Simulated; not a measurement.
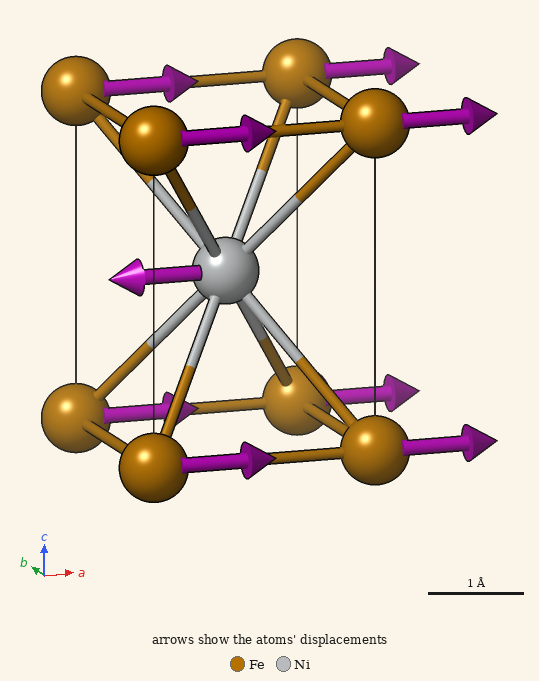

One vibrational mode of solid FeNi at the zone centre. The purple arrows give the relative displacements of the atoms. The picture is a ball-and-stick view of the cell of the calculation, seen slightly off an axis.

These are results of DFT PBEsol, scalar-relativistic, plane waves, PAW, not measurements.

Input file:
```yaml
crystal:
  lattice:
    - [2.4679670255, 0.0, 0.0]
    - [0.0, 2.4679670255, 0.0]
    - [0.0, 0.0, 3.5334303322]
  atoms:
    - { symbol: Fe, position: [0.0, 0.0, 0.0], spin: 2.78 }
    - { symbol: Ni, position: [0.5, 0.5, 0.5], spin: 0.75 }
basis:
  ecutwfc: 420
kpoints:
  mp_grid: { grid: [16, 16, 12] }
hamiltonian:
  xc: pbesol
scf:
  occupations: { method: gaussian, width: 0.2 }
output:
  eigenvalues: true
  populations: true
magnetization:
  spin_polarized: true
phonons:
  method: dfpt
  eigenvectors: true
```

Run as
```bash
dft run input.yaml --threads 1 --pin off --max-ram 3072MiB --backend cpu --events-out ev --progress --plain --runs-dir out
```

The frequencies depend somewhat on the k-mesh and the smearing.

**Give the symmetry, activity and frequency of this mode.**

This is the E_u mode (doubly degenerate; one member of the set is drawn) at 214 cm⁻¹, the lowest optical level, infrared-active by symmetry. The Fe sublattice moves against the Ni sublattice, along a; the kinetic energy is shared as Fe 51 %, Ni 49 %. In this calculation the crystal has no gap, so free carriers would screen its infrared response.

A run of the PBEsol phonon calculation behind this took 3.6 min of wall time on one thread of Arm Neoverse V2, with a peak memory of 1.7 GiB. The host was shared, and the program was a development build.
